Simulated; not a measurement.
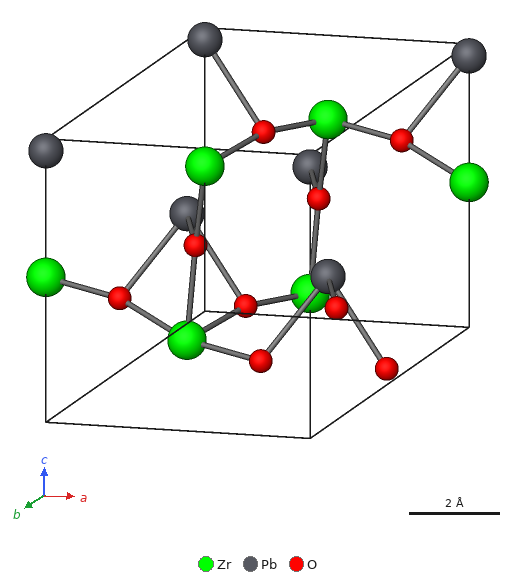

Lattice vibrations of crystalline ZrPbO₃, at the zone centre. A ball-and-stick model of the conventional cell (3 times the calculation's cell), seen from a free direction. Lengths and directions refer to the drawn axes.

Level of theory: DFT PBE, scalar-relativistic, plane waves, PAW.

Input file:
```yaml
crystal:
  lattice:
    - [2.9667525581, 1.7128553881, 2.4691443111]
    - [-2.9667525581, 1.7128553881, 2.4691443111]
    - [0.0, -3.4257107761, 2.4691443111]
  atoms:
    - { symbol: Zr, position: [0.5114616728, 0.5114616728, 0.5114616728] }
    - { symbol: Pb, position: [0.9578925979, 0.9578925979, 0.9578925979] }
    - { symbol: O, position: [0.553575971, 0.553575971, 0.0305724441] }
    - { symbol: O, position: [0.553575971, 0.0305724441, 0.553575971] }
    - { symbol: O, position: [0.0305724441, 0.553575971, 0.553575971] }
basis:
  ecutwfc: 420
kpoints:
  mp_grid: { grid: [6, 6, 6] }
hamiltonian:
  xc: pbe
scf:
  occupations: { method: fixed }
output:
  eigenvalues: true
phonons:
  method: dfpt
  dielectric: true
  rigid_motions: translations
  eigenvectors: true
  qmesh: [2, 2, 2]
  temperatures: { t_max: 1000, t_step: 100 }
  qpath:
    path:
      - [[0.0, 0.0, 0.0], [0.5, 0.5, 0.5], [0.51251647, 0.48748353, 0.5]]
      - [[0.5, -0.48748353, 0.48748353], [0.5, 0.0, 0.0], [0.0, 0.0, 0.0], [0.49374177, -0.49374177, 0.0]]
      - [[0.50625823, 0.0, 0.49374177], [0.5, 0.0, 0.5], [0.0, 0.0, 0.0]]
    npoints: 8
```

Launched with:
```bash
dft run input.yaml --threads 1 --pin off --max-ram 2560MiB --backend cpu --events-out ev --progress --plain --runs-dir out
```

Frequencies are those without the non-analytic (LO–TO) term.

**List the optical modes.**

The calculation's cell holds 5 atoms, so there are 12 optical modes, in 8 levels. The optical modes span 4E + 3A₁ + A₂. No level is unstable.

| level | symmetry | frequency (cm⁻¹) | activity |
| --- | --- | --- | --- |
| 1 | E | 82 | infrared- and Raman-active |
| 2 | A₁ | 138 | infrared- and Raman-active |
| 3 | A₂ | 168 | silent |
| 4 | E | 207 | infrared- and Raman-active |
| 5 | A₁ | 253 | infrared- and Raman-active |
| 6 | E | 269 | infrared- and Raman-active |
| 7 | E | 472 | infrared- and Raman-active |
| 8 | A₁ | 532 | infrared- and Raman-active |

The displacement patterns (one member of each degenerate set), 6 of the levels:

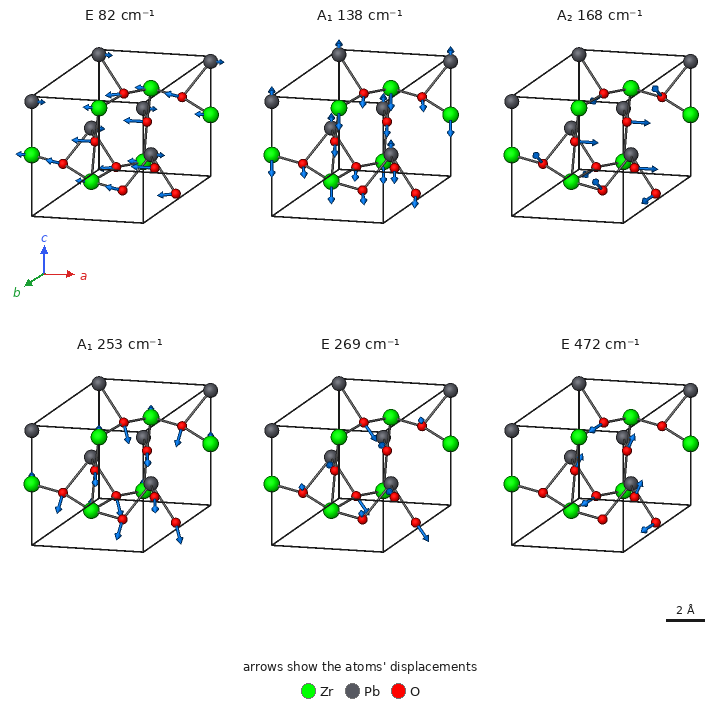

The PBE phonon run behind this took 15 min (wall time) on one thread of Arm Neoverse V2, with a peak memory of 1.3 GiB. The host was shared, so the time is rough. The program was a development build.
